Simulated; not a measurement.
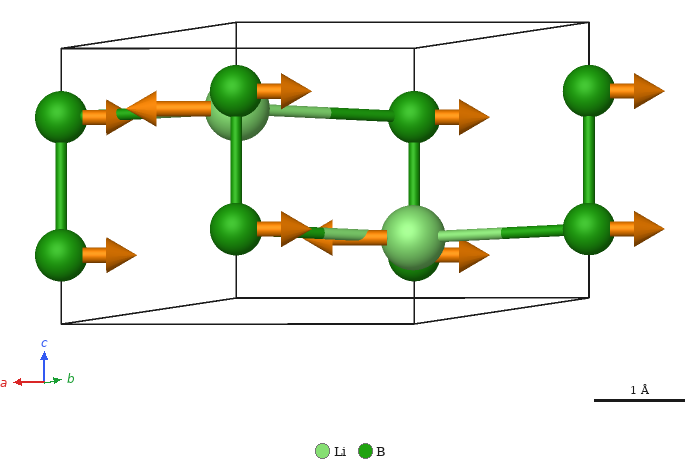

Phonons of a crystal of LiB at 0.98 times its rest volume, at the zone centre. The optical levels lie at 107i, 261, 339 (×2), 422 (×2), 563 (×2), 1424 cm⁻¹. One mode is drawn. Displacements are drawn as orange arrows; their common scale and sign are arbitrary. The picture is a ball-and-stick view of the cell of the calculation, seen from a free direction.

Level of theory: DFT PBEsol, scalar-relativistic, plane waves, PAW. Set-up: plane-wave cutoff 420 eV; k-point mesh 12 × 12 × 14; occupations fermi dirac; smearing width 0.15 eV; no spin polarisation.

The frequencies depend somewhat on the k-mesh and the smearing.

Q: Which of these frequencies is the drawn mode's?

A: The level at 422 cm⁻¹. This is the E₁u mode (doubly degenerate; one member of the set is drawn), optical level 4 of 6, counted from below (1 lower level is imaginary, so the structure is unstable), infrared-active by symmetry. The Li sublattice moves against the B sublattice, along a; the kinetic energy is shared as Li 61 %, B 39 %. The crystal is a metal, so free carriers screen the infrared response.

The PBEsol phonon run behind this needed 35 s of wall time on one thread of Intel Xeon Platinum 8488C (Sapphire Rapids), with a peak memory of 0.85 GiB. Launch command: `dft run input.yaml --threads 1 --pin off --max-ram 3072MiB --backend cpu --events-out ev --progress --plain --runs-dir out`. The host was shared with other jobs. The program was a development build.
